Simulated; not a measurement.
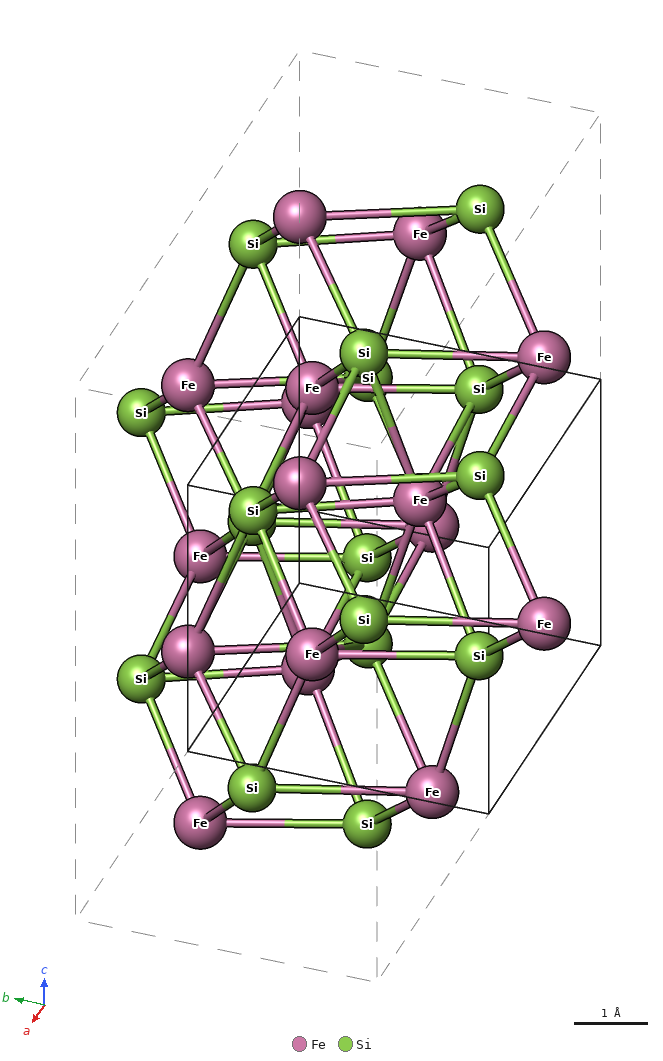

The crystal in a ball-and-stick representation, seen from a general direction. A 2×1×2 array of cells is drawn; the conventional unit cell has the solid edges.

FeSi, space group P2_13 (No. 198), a = 4.40 Å, b = 4.40 Å, c = 4.40 Å, α = 90.00°, β = 90.00°, γ = 90.00°.

Method: DFT, PBE, plane waves, PAW; a basis cut at 420 eV, Brillouin-zone sampling on a 6×6×6 mesh, Fermi-Dirac smearing of 0.02 eV, no spin polarisation (a spin-restricted run, not always the ground state).

Question: How large a gap does the method give, if there is one?

Answer: A semiconductor at this level, with a gap of 0.18 eV, indirect, though the smallest direct gap is only 6 meV larger.

Question: What is the pressure at this volume?

Answer: The computed pressure is 7.3 GPa (compressed: it would expand).

The initial geometry was a structure listed in the Materials Project. Earlier steps of the study may have refined or changed the cell and positions. It went into a calculation with the program.

At this level of theory the cell isn't at rest (compressed, at 7 GPa), so its distances can differ from those at equilibrium, the more so the softer the solid.

Cost: the PBE band structure behind this (8 atoms in its input) took 6.2 s on 4 threads of Arm Neoverse V2, with a peak memory of 0.46 GiB. The command was `dft run input.yaml --threads 4 --pin off --max-ram 7372MiB --backend cpu --events-out ev --progress --plain --runs-dir out`. The host was shared, and the program was a development build.
